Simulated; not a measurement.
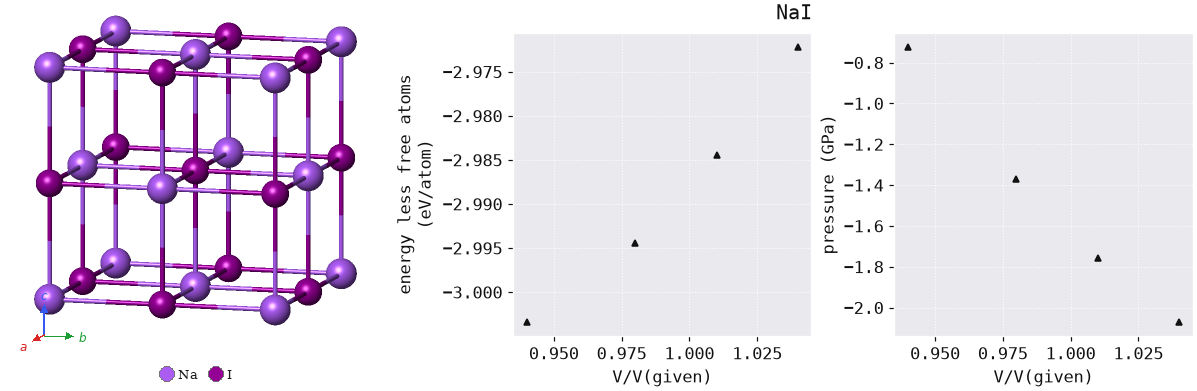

The picture above shows the energy less free atoms and pressure against V/V(given) for NaI, space group Fm-3m (No. 225). The conventional cell is drawn beside the plot.

The given structure:
```
CELL_PARAMETERS angstrom
0.00000 3.23640 3.23640
3.23640 0.00000 3.23640
3.23640 3.23640 0.00000
ATOMIC_POSITIONS crystal
Na 0.00000 0.00000 0.00000
I 0.50000 0.50000 0.50000
```

Computed with an electronic-structure code: periodic Kohn-Sham DFT of a crystal at fixed atoms, scaled to the stated factor times the given cell; pressure positive in compression, energy less spherical unpolarised free atoms. Level: LDA.

| setting | value |
| --- | --- |
| method | all-electron LAPW |
| relativity | scalar |
| k mesh | 8×8×8 |
| occupations | Fermi–Dirac |
| smearing width | 0.02 eV |
| basis error target | 1 (meV/atom) |
| nucleus | Gaussian |

V(given) is 33.90 Å³/atom.

Question: How does the energy less free atoms vary with V/V(given)?

Answer: It rises from −3.0034 eV/atom at V/V(given) 0.94 to −2.9722 eV/atom at 1.04.

Question: What does the pressure do across the range?

Answer: It falls from −0.724 GPa at V/V(given) 0.94 to −2.071 GPa at 1.04.

Keep in mind: no spin-orbit coupling on heavy atoms; the volumes run don't bracket the minimum of the energy, so any equilibrium value is extrapolated.

Cost: 4 timed runs behind this (inputs of 2 atoms) needed 2.9 to 3.2 s of wall time each, on one thread of Intel Xeon 6975P-C (Granite Rapids). Launch command: `dft run input.yaml --threads 1 --pin off --max-ram 3072MiB --backend cpu --events-out ev --progress --plain --runs-dir out`. The hosts were shared, so the times are rough. The program was a development build.
